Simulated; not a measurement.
The coordinates of a crystal:

```
CELL_PARAMETERS angstrom
3.29616 0.00000 0.00000
0.00000 3.74564 0.00000
0.00000 0.00000 7.64110
ATOMIC_POSITIONS crystal
Fe 0.00000 0.50000 0.09700
Fe 0.50000 0.00000 0.90300
O 0.50000 0.50000 0.91700
O 0.00000 0.00000 0.08300
Cl 0.50000 0.50000 0.30500
Cl 0.00000 0.00000 0.69500
```

Q: Say what kind of structure these coordinates give.

A: The material is FeClO. Its lattice is primitive orthorhombic, its space group Pmmn (No. 59). Counting shared atoms by their share gives 2 Fe, 2 Cl, 2 O, or 6 atoms. Fe bonds to four O and two Cl in a distorted octahedral arrangement (1.88 to 2.15 Å to O, 2.29 Å to Cl). Each O has four Fe at 1.88 to 2.15 Å. Cl bonds to two Fe in a bent arrangement at 2.29 Å. Some metal-metal contacts may not be counted. The contacts within bonding distance build FeClO layers parallel to (001).

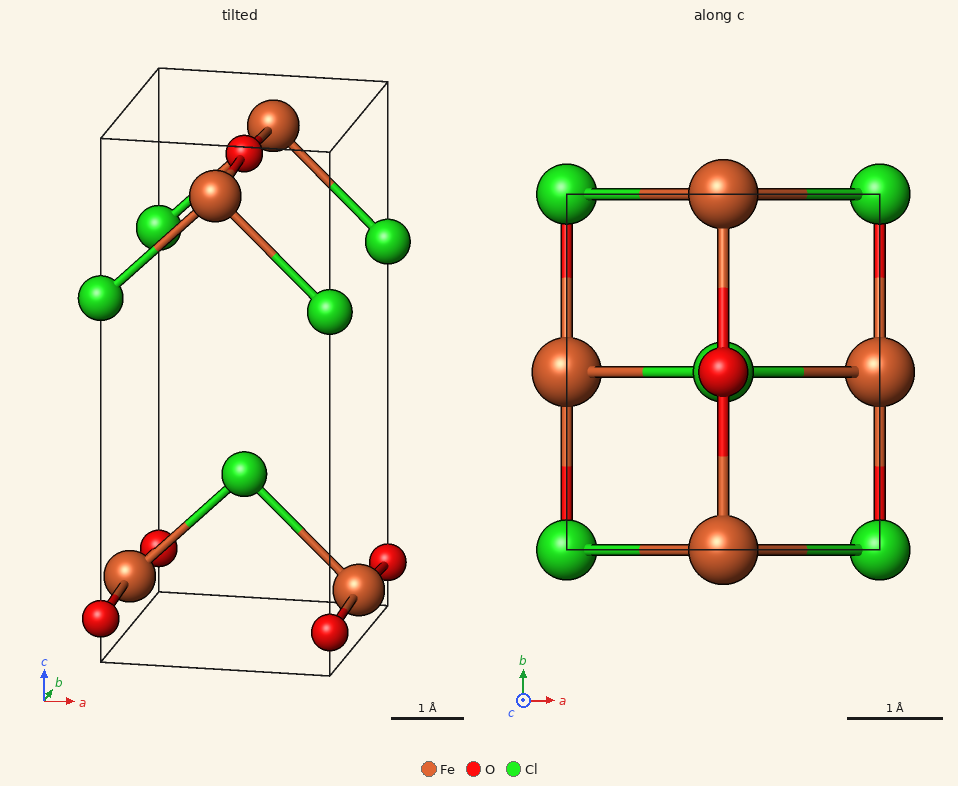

An orthographic ball-and-stick view of the structure, slightly off an axis and along the c axis. The box is the conventional unit cell; atoms on or close to its faces, edges and corners are drawn wherever they repeat.

The picture shows a structure as deposited in the Crystallography Open Database, scaled to 99.7 % of the listed volume; the geometry isn't optimised. A calculation with the program used it as input.

Cost: the run behind this (6 atoms in its input) took 97 s (wall time) on one thread (processor not recorded). The program was a development build.
